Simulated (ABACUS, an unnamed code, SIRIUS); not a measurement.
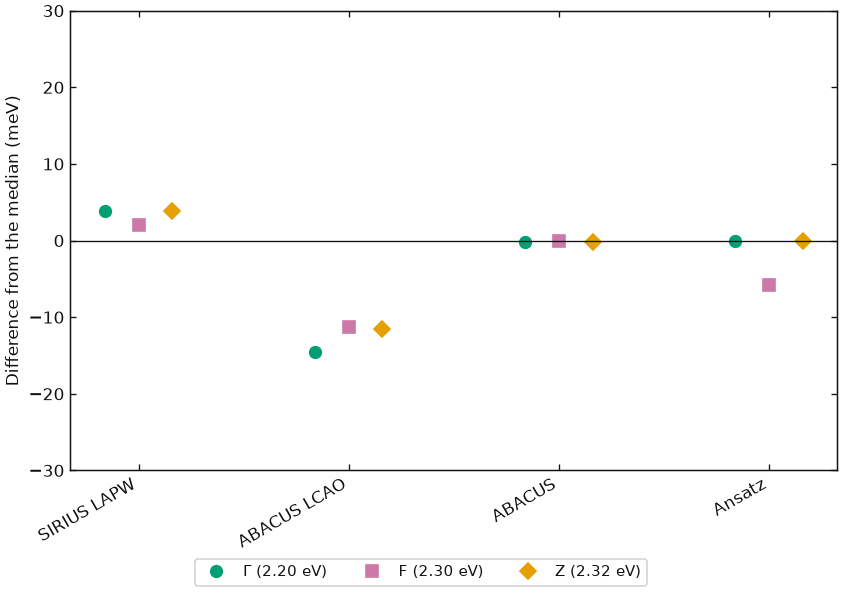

Lowest conduction level at each named k point, counted from the valence-band top at Z, for WS₂, space group R3m, 3 atoms in the primitive cell, volume scaled by a factor 0.98; a = 3.137 Å, c = 18.366 Å (hexagonal axes). Four runs by three programs used PBE (no spin polarisation, no spin-orbit coupling) on the same cell and 10×10×10 k mesh. The plot shows each result less the median of the plane-wave and all-electron runs, which the legend gives. In reduced coordinates of the cell that was run, F is (0.5, 0.5, 0) and Z is (0.5, 0.5, 0.5). The cell is at 8 GPa in the unnamed code. The smallest gap over all k points computed is less than these values: 1.04 eV in the unnamed code, from the valence top at Z to the conduction bottom at a point off the named ones.

Q: How well do the programs agree?

A: The plane-wave and all-electron programs (unnamed code, ABACUS and SIRIUS LAPW) agree within 8 meV at these points.

```
    program          kind  valence electrons  Γ (eV)  F (eV)  Z (eV)
SIRIUS LAPW  all-electron                  –   2.208   2.304   2.327
ABACUS LCAO   local basis                 26   2.189   2.290   2.311
     ABACUS   plane waves                 26   2.204   2.301   2.322
    unnamed   plane waves                 26   2.204   2.296   2.323
```

Settings. all-electron FP-LAPW, Fermi-Dirac smearing of 0.05 eV (SIRIUS 7.12.0). PseudoDojo NC SR 0.4.1 PBE standard, DZP LCAO (the cutoffs set its grid) basis, Fermi-Dirac smearing of 0.05 eV (ABACUS 3.10.1). PseudoDojo NC SR 0.4.1 PBE standard, 1007 eV cutoff, Fermi-Dirac smearing of 0.05 eV (ABACUS 3.10.1). Unnamed-code PAW, 420 eV cutoff, Fermi-Dirac smearing of 0.05 eV (unnamed code).

Spin-orbit coupling is left out, which matters for W. LDA, GGA and most meta-GGA functionals understate gaps. ABACUS LCAO: the atomic orbitals were generated for these runs and aren't a published set. ABACUS LCAO: the basis of atomic orbitals isn't converged, which shifts gaps and empty levels.

Wall-clock with 3 atoms in the input: PBE single point in the unnamed code, 7.1 s on one thread. Time covers all that its run computed. The hosts were shared, and the unnamed code was a development build.
